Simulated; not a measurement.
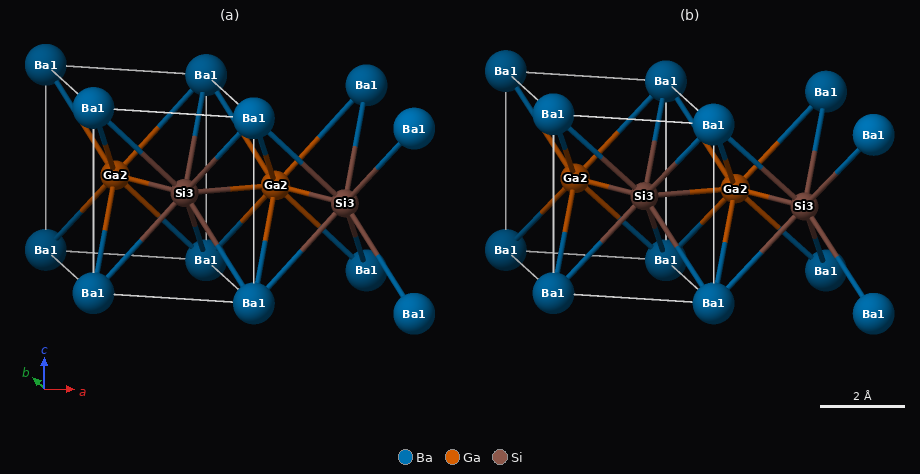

The structure of a crystal of BaGaSi (set up in P-6m2) before (left) and after (right) a relaxation, at one scale.

The picture is a ball-and-stick view of the cell of the calculation, repeated 2 × 1 × 1 with one cell outlined, seen slightly off an axis.

Case: relaxed at 25 GPa.

Computed with an electronic-structure code, DFT PBE, scalar-relativistic, plane waves, PAW. (plane-wave cutoff 420 eV; k-point mesh 12 × 12 × 10; occupations gaussian; smearing width 0.1 eV; target pressure 25 GPa; no spin polarisation; cell and atoms relaxed; force threshold 0.008 eV/Å; at most 50 steps)

> Describe what moved and what it gained.

No atom moves by more than 0.005 Å relative to the cell. The drawn cell changes as follows: a = b 3.963 → 3.957 Å (−0.2 %), c 4.634 → 4.477 Å (−3.4 %); the volume changes by −3.7 %. Near-neighbour distances that change, for instance: Ba1–Ga2 3.257 → 3.198 Å, Ba1–Si3 3.257 → 3.198 Å. The space group stays P-6m2 (No. 187). Over 4 accepted moves (5 points after the start) the energy rises by 109 meV per atom. With the target pressure of 25 GPa, the enthalpy E + pV changes by −13.2 meV per atom. All forces vanish by symmetry, so only the cell relaxes. The pressure goes from 20.82 to 25.00 GPa. At 1 point the geometry stayed and the basis and grid were re-selected for the new cell (energy shift of 0.1 meV per atom at most each time).

Time and hardware: the run behind this (3 atoms in its input) took 93 s (wall time) on one thread (processor not recorded). The program was a development build.
